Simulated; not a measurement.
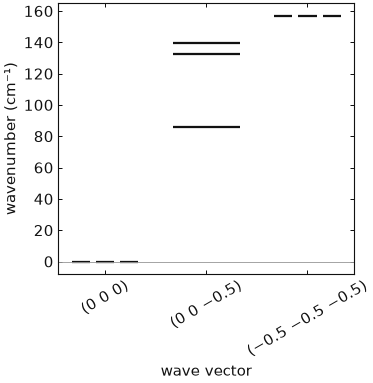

**Figure.** Phonon frequencies at several wave vectors (in fractions of the reciprocal vectors of the given cell) for Ta, space group Im-3m (No. 229). Imaginary frequencies are drawn as negative.

No frequency is imaginary, so the structure is stable to these displacements at the wave vectors computed. The highest mode among the wave vectors computed lies at 157.2 cm⁻¹, at (−0.5 −0.5 −0.5).

Calculation: harmonic phonon frequencies at the irreducible points of a q mesh with atoms at rest in the given cell, q in fractions of the reciprocal cell vectors, no long-range term at q = 0, imaginary frequencies are negative, the first points where there are many; plane waves with PAW datasets. Level: PBE, no spin polarisation.

- wave cutoff: 420 eV
- k mesh: 20×20×20
- occupations: Fermi–Dirac
- smearing width: 0.15 eV
- volume relative to the relaxed cell: 1.02
- phonon method: linear response
- q mesh: 2×2×2

Structure:
```yaml
crystal:
  lattice:
    - [-1.67191, 1.67191, 1.67191]
    - [1.67191, -1.67191, 1.67191]
    - [1.67191, 1.67191, -1.67191]
  atoms:
    - { symbol: Ta, position: [0.00000, 0.00000, 0.00000] }
```

Note: levels loosely converged; metal sensitive to the k mesh.

Time and hardware: the PBE phonon run behind this took 61 s on one thread of AMD EPYC 7R43 (Zen 3), with a peak memory of 1.2 GiB. Launch command: `dft run input.yaml --threads 1 --pin off --max-ram 3072MiB --backend cpu --events-out ev --progress --plain --runs-dir out`. The host was shared, so the time is rough. The program was a development build.
